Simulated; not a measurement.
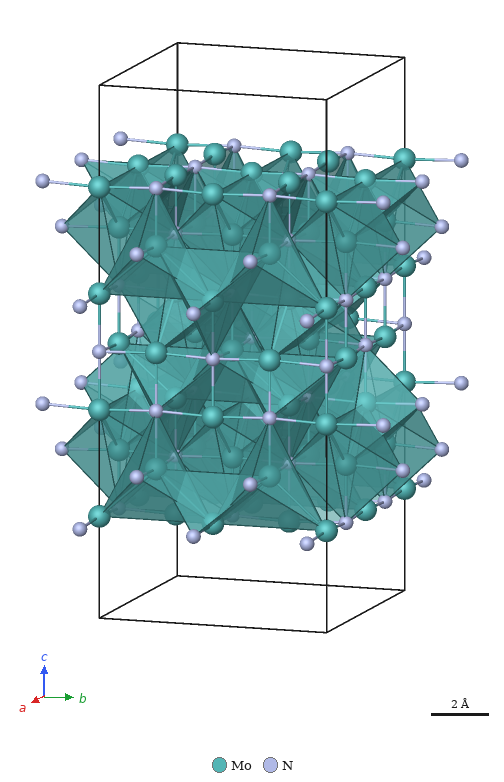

The structure (polyhedral view of the 2 × 2 repeat of the cell, with the vacuum cut short, seen slightly off an axis; polyhedra are completed across the faces of the cell). An atom can appear more than once, as a periodic image.

# Run report: Mo₂N, single-point calculation (part 1 of 2)

Mo₂N (slab, 21 atoms in the cell), computed with DFT PBE, scalar-relativistic, plane waves, PAW, no spin polarisation.

The structure derives from an entry of the Crystallography Open Database. It belongs to a series of runs on one base structure; here: (0 0 1) slab cut from the bulk.

**Log**
```
Engine: dft, aarch64-unknown-linux-gnu
Pseudopotentials: kind: paw
Pseudopotential: Mo, paw, valence charge 14, recommended cutoff 420 eV (normal), Mo.paw
Pseudopotential: N, paw, valence charge 5, recommended cutoff 420 eV (normal), N.paw
Functional definition: PBE
  parameter kappa = 0.804
  parameter beta = 0.06672455060314922
  exchange = pbe_x(kappa = kappa, mu = beta*pi^2/3)
  correlation = pbe_c(beta = beta)
Crystal: 21 atoms, lattice volume = 492.379 Å³
Basis set: ecut = 420 eV, 9587 PW (Γ), exchange–correlation on 60×60×384 points (8 copies of the dense FFT grid, shifted against one another)
Bands: 139, of which v1, the nominal top of the filled ones, is band 116 counted from 1 (115 counted from 0)
Symmetry: 4 space group operations
k-points: 25 of 64
Non-local potential: Mo, projectors of the file, l = 0: 3, l = 1: 2, l = 2: 2, l = 3: 1
Non-local potential: N, projectors of the file, l = 0: 2, l = 1: 2, l = 2: 1
PAW form: soft (Blöchl's): semilocal exchange-correlation on the pseudo side does not see the compensation charge
PAW one-centre angular grid: Mo, 590 points (default); XC on 64 Gauss nodes
PAW one-centre angular grid: N, 110 points (default); XC on 64 Gauss nodes
Initial density: superposition of atomic densities (neutral atoms: chi_scale 0, normalization atom), corrected by the library's trained network
Initial wavefunctions: pseudopotential atomic-orbital guess
Functional: x = pbe(κ = 0.804, μ = 0.2195149727645171), c = pbe(β = 0.06672455060314922)
SCF iter   1: F=—  HF=-72073.120487 eV  |F-HF|=—  |Δ(HF+E_count)|=         —  Δρ=1.10e-2  dr2=1.04e1  ethr=1.77e-3  p=0.000 e·Å  D=1.14e-13 V/Å  ΔV_dip=-0.00 eV  dr2_dipole=1.25e-5  V_vac-E_F(+/−)=3.91/3.91 eV  ⟨swp⟩=7.6  Hψ=16576  notcnv=0
efield: sawtooth ramp at fractional position 0.9800 (placed from the atoms, in the widest stretch of the axis that holds none; the zero of the levels goes with the place), width 0.0400; the density the first Hamiltonian is built on has a dipole p = 0.000 e·Å; the dipole correction subtracts the counter field D = 1.14e-13 V/Å, which shifts the + side's vacuum level by -0.00 eV against the − side's; the planar-averaged density in the ramp window peaks in size at 9.0e-5 e/Å³
preconditioner: auto → LDOS  [metal: Δε(μ)=0.018 eV  Ē_g=6.516 eV  σ=0.100 eV  W_gap=0.10  n_scr=132 (ndim 8)  ℏωp=18.3 eV  f_vac=0.429  D(μ)=18.22/eV (n_scr^D=150)  β→1.0]
SCF iter   2: F=—  HF=-72072.967901 eV  |F-HF|=—  |Δ(HF+E_count)|=   1.53e-1  Δρ=4.01e-3  dr2=1.08e-1  ethr=1.77e-3  p=-0.000 e·Å  D=-1.64e-5 V/Å  ΔV_dip=0.00 eV  dr2_dipole=1.20e-5  V_vac-E_F(+/−)=4.02/4.02 eV  ⟨swp⟩=1.2  Hψ=4013  notcnv=0  defer=12
SCF iter   3: F=—  HF=-72072.961395 eV  |F-HF|=—  |Δ(HF+E_count)|=   6.51e-3  Δρ=1.89e-3  dr2=6.15e-2  ethr=4.66e-5  p=-0.000 e·Å  D=-6.49e-6 V/Å  ΔV_dip=0.00 eV  dr2_dipole=2.61e-9  V_vac-E_F(+/−)=4.08/4.08 eV  ⟨swp⟩=3.0  Hψ=5850  notcnv=0  defer=253
SCF iter   4: F=—  HF=-72072.957581 eV  |F-HF|=—  |Δ(HF+E_count)|=   3.81e-3  Δρ=2.73e-4  dr2=1.18e-3  ethr=2.66e-5  p=-0.000 e·Å  D=-7.38e-6 V/Å  ΔV_dip=0.00 eV  dr2_dipole=8.12e-9  V_vac-E_F(+/−)=4.10/4.10 eV  ⟨swp⟩=2.4  Hψ=4273  notcnv=0  defer=253
SCF iter   5: F=—  HF=-72072.957611 eV  |F-HF|=—  |Δ(HF+E_count)|=   2.96e-5  Δρ=9.14e-5  dr2=9.36e-5  ethr=5.12e-7  p=-0.000 e·Å  D=-5.16e-6 V/Å  ΔV_dip=0.00 eV  dr2_dipole=3.12e-9  V_vac-E_F(+/−)=4.12/4.12 eV  ⟨swp⟩=3.0  Hψ=6052  notcnv=0  defer=253
SCF iter   6: F=—  HF=-72072.959049 eV  |F-HF|=—  |Δ(HF+E_count)|=   1.44e-3  Δρ=4.14e-5  dr2=3.17e-5  ethr=4.05e-8  p=-0.000 e·Å  D=-2.13e-6 V/Å  ΔV_dip=0.00 eV  dr2_dipole=6.14e-9  V_vac-E_F(+/−)=4.13/4.13 eV  ⟨swp⟩=2.8  Hψ=5942  notcnv=0  defer=39
SCF iter   7: F=—  HF=-72072.959052 eV  |F-HF|=—  |Δ(HF+E_count)|=   2.34e-6  Δρ=2.52e-5  dr2=8.00e-6  ethr=1.37e-8  p=-0.000 e·Å  D=-5.96e-7 V/Å  ΔV_dip=0.00 eV  dr2_dipole=1.15e-9  V_vac-E_F(+/−)=4.13/4.13 eV  ⟨swp⟩=3.0  Hψ=5225  notcnv=0  defer=39
SCF iter   8: F=—  HF=-72072.959051 eV  |F-HF|=—  |Δ(HF+E_count)|=   1.69e-7  Δρ=8.56e-6  dr2=1.03e-6  ethr=3.46e-9  p=-0.000 e·Å  D=-1.86e-7 V/Å  ΔV_dip=0.00 eV  dr2_dipole=3.39e-10  V_vac-E_F(+/−)=4.13/4.13 eV  ⟨swp⟩=2.3  Hψ=4623  notcnv=0  defer=39
SCF iter   9: F=-72072.959052 eV  HF=-72072.959052 eV  |F-HF|=3.76e-8  |Δ(HF+E_count)|=   1.91e-7  Δρ=3.72e-6  dr2=9.39e-8  ethr=4.33e-11  p=-0.000 e·Å  D=-4.57e-8 V/Å  ΔV_dip=0.00 eV  dr2_dipole=6.97e-11  V_vac-E_F(+/−)=4.14/4.14 eV  ⟨swp⟩=19.1  Hψ=33638  notcnv=0
SCF 1 converged in 9 iterations: F = -72072.959052 eV  dr2 = 9.39e-8
  greatest PAW one-centre occupation: 0.998 electrons in one spin orbital (limit 2), on the Mo atom at site 18 (counted from 0), in its partial waves of l = 0
```

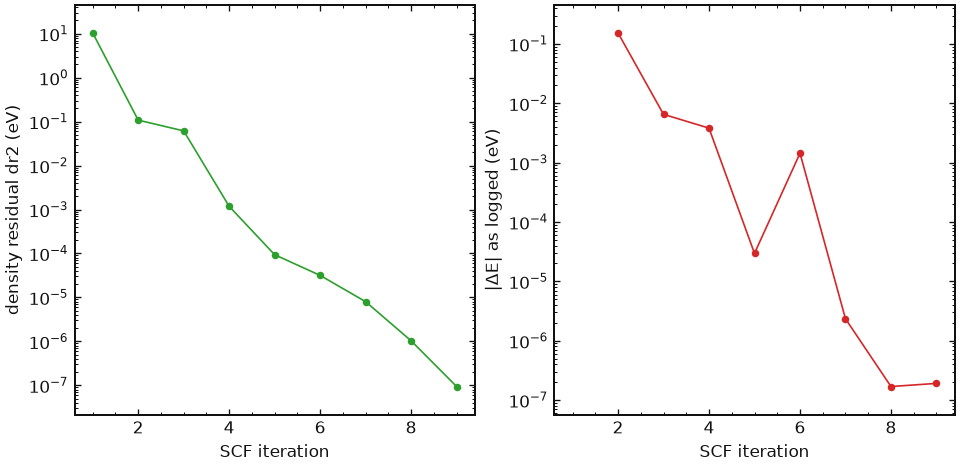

Convergence of the self-consistent field: density residual dr2 and size of the energy change against the SCF iteration. The residual falls at every step.

```
WARN: The output density's exchange-correlation potential varies sharply where the density is thin. Do not read a vacuum level from v_tot or v_xc, or from such a field of the output density. On a cell that repeats whose density bears no net charge and no dipole along the vacuum's axis use v_es (v_loc + v_h of the components); under efield.dipole_correction with no amplitude use v_es + v_field, which holds any external_charges[].barrier, or the levels of the report's work_function block, which leave it out; under a non-zero efield.amplitude the vacuum is tilted and has no level; on a cell that repeats and bears such a dipole with no correction it is tilted too, and efield.dipole_correction with no amplitude gives each side of its ramp a level where efield: is served; in a cell that repeats whose density bears a net charge (total_charge, or a fill off its count) it is curved and has none; of a slab under crystal.periodic whose density bears no net charge use v_es, which has a level on each side, short of where the two are joined; of another it falls or rises all the way out and has none; of a slab beside external_charges read slab_vacuum_level instead, which it has where they leave it neutral. The grid or the basis barely resolves most such structure, and the values can differ between equally converged runs; as a rule a tighter scf.convergence.dr2_threshold does not remove it. Where the density itself ripples (under the LDA too) a higher basis.ecutwfc lessens it. The files hold the spikes' plane waves up to the density's cutoff. Files: v_tot_of_output_density and the like, and their columns of v_z.tsv (output.write_potential); v_xc_of_output_density and the like, and their columns of v_comp_z.tsv (output.write_potential_components). Measured: with its Gaussian average of σ = 0.25 Å subtracted twice, the exchange-correlation potential is over 0.1 eV at 1780 of the grid points where the equally averaged density (valence and model cores) is under 1e-3 e/Å³, and 0.702 eV at the most among them, at an averaged density of 1.8e-7 e/Å³. The input density's (outcome.potential() and, of a run that writes arrays, v_tot and v_xc) is over 0.1 eV, so measured, at 36 points of its own thin density, 0.199 eV at the most. See output.write_potential in the manual, Limitations
SCF converged after 9 iterations
Free energy (F): -72072.959052 eV
Harris-Foulkes:  -72072.959052 eV  (|F-HF|=3.76e-8)
Internal energy: -72072.868491 eV  (E = F + TS)
E sigma→0 (E₀):  -72072.913771 eV
Entropy (-TS):   -0.090561 eV (-4.312 meV/atom)
Fermi energy:    8.738457 eV
Dipole field:    D = -0.000007 V/Å  (p = -0.000020 e·Å, saw-weighted, corrected)
Work function:   Φ+ = 4.1357 eV   Φ− = 4.1356 eV
Levels:          The Fermi level and band energies are counted from a zero that moves with the ramp; work functions are not
--- Per-component energies (eV) ---
  E_band       = -3335.954394
  E_kinetic    = 7080.267973
  E_local      = -298664.162308  (includes V_loc(G=0)·N_el)
  E_nonlocal   = 2315.369821
  E_hartree    = 145903.724995
  E_xc         = -2981.779300
  E_vxc        = -3731.212252  (∫ρ·V_xc dr)
  E_paw        = -45705.405947  (= ΣΔE_a)
  E_vpaw       = -2143.662264  (= ΣTr[D̂ρ^β])
  E_aug_tail   = 0.001417  (compensation charges beyond the density's cutoff)
  E_efield     = 0.000000  (sawtooth field / dipole correction)
  E_vefield    = 0.000000  (∫n·V_field dr)
  E_ewald      = 119979.114856
  E_smearing   = -0.090561  (= −TS)
  E_closure    = -0.000000  (closes the sum)
  Σ components = -72072.959052   (vs F -72072.959052, Δ=0.00e0)
--- Forces (eV/Å), atoms counted from 1 ---
  atom   1  Mo     0.00000000     0.00000000     2.88871654
  atom   2  N      0.00000000     0.00000000    -1.59642805
  atom   3  Mo     0.00000000     0.00000000     0.78400758
  atom   4  Mo     0.00000000     0.00000000    -1.38914309
  atom   5  N      0.00000000     0.00000000    -0.36731230
  atom   6  Mo     0.00000000     0.00000000    -0.85920453
  atom   7  Mo     0.00000000     0.00000000     0.11282126
  atom   8  N      0.00000000     0.00000000     0.09964925
  atom   9  Mo     0.00000000     0.00000000     0.33036508
  atom  10  Mo     0.00000000     0.00000000     0.00940798
  atom  11  N      0.00000000     0.00000000    -0.00000078
  atom  12  Mo     0.00000000     0.00000000    -0.00940888
  atom  13  Mo     0.00000000     0.00000000    -0.33036460
  atom  14  N      0.00000000     0.00000000    -0.09964813
  atom  15  Mo     0.00000000     0.00000000    -0.11282091
  atom  16  Mo     0.00000000     0.00000000     0.85920675
  atom  17  N      0.00000000     0.00000000     0.36731230
  atom  18  Mo     0.00000000     0.00000000     1.38914349
  atom  19  Mo     0.00000000     0.00000000    -0.78400541
  atom  20  N      0.00000000     0.00000000     1.59642553
  atom  21  Mo     0.00000000     0.00000000    -2.88871495
  max |Σ_I F_I| component: 4.14e-6 eV/Å
--- Stress (GPa, compression-positive) ---
       -4.676622       0.000000       0.000000
        0.000000      -4.676623       0.000000
        0.000000       0.000000      -2.088938
  P = ⅓ Tr σ = -3.8141 GPa (-38.141 kbar)
--- Band table (eV; the first three rows and the last of 25) ---
  k-point 0: bands = ["-52.9819", "-52.9445", "-52.9111", "-52.8845", "-52.8528", "-52.8366", "-52.8123", "-52.8120", "-52.8064", "-52.8042", "-52.7435", "-52.7404", "-52.4988", "-52.4987", "-27.4887", "-27.4887", "-27.4674", "-27.4074", "-27.4074", "-27.3723", "-27.3040", "-27.3040", "-27.2865", "-27.2043", "-27.2043", "-27.1839", "-27.1289", "-27.1289", "-27.0684", "-27.0684", "-27.0320", "-27.0299", "-27.0054", "-27.0027", "-26.9522", "-26.9225", "-26.8636", "-26.8636", "-26.8338", "-26.8338", "-26.8291", "-26.7485", "-26.7485", "-26.7141", "-26.7141", "-26.7068", "-26.5136", "-26.5051", "-26.5012", "-26.5012", "-26.4724", "-26.4724", "-26.3853", "-26.3853", "-26.3251", "-26.3251", "-8.6741", "-8.5566", "-8.4083", "-8.2857", "-8.1903", "-7.3990", "-7.3990", "1.8861", "1.9929", "2.1376", "2.1835", "2.5494", "2.9360", "2.9360", "3.0245", "3.0245", "3.2023", "3.2023", "3.2958", "3.4908", "3.4908", "3.6234", "3.6601", "3.6601", "3.7883", "3.9198", "3.9198", "3.9336", "4.1668", "4.2758", "4.2982", "4.6743", "4.7091", "4.7389", "4.9482", "4.9482", "5.0821", "5.1478", "5.3552", "5.3552", "5.4271", "5.9712", "5.9712", "6.1485", "6.7831", "6.7995", "6.7995", "6.9735", "6.9735", "7.1932", "7.4848", "7.4848", "7.9310", "7.9310", "8.2246", "8.2246", "8.2986", "8.3888", "8.5104", "8.7416", "8.8876", "8.9420", "8.9420", "8.9741", "8.9741", "9.1026", "9.4273", "9.4870", "9.4870", "9.5422", "9.9544", "10.0879", "10.2682", "10.2682", "10.2986", "10.3354", "10.5090", "10.5873", "10.8783", "11.0086", "11.0086", "11.1359", "11.1811"]
```

The PBE single point behind this (21 atoms in its input) needed 2.6 min of wall time on 2 threads of Arm Neoverse V2, with a peak memory of 1.7 GiB. Command: `dft run input.yaml --threads 2 --pin off --max-ram 5120MiB --backend cpu --events-out ev --progress --plain --runs-dir out`. The host was shared, and the program was a development build.
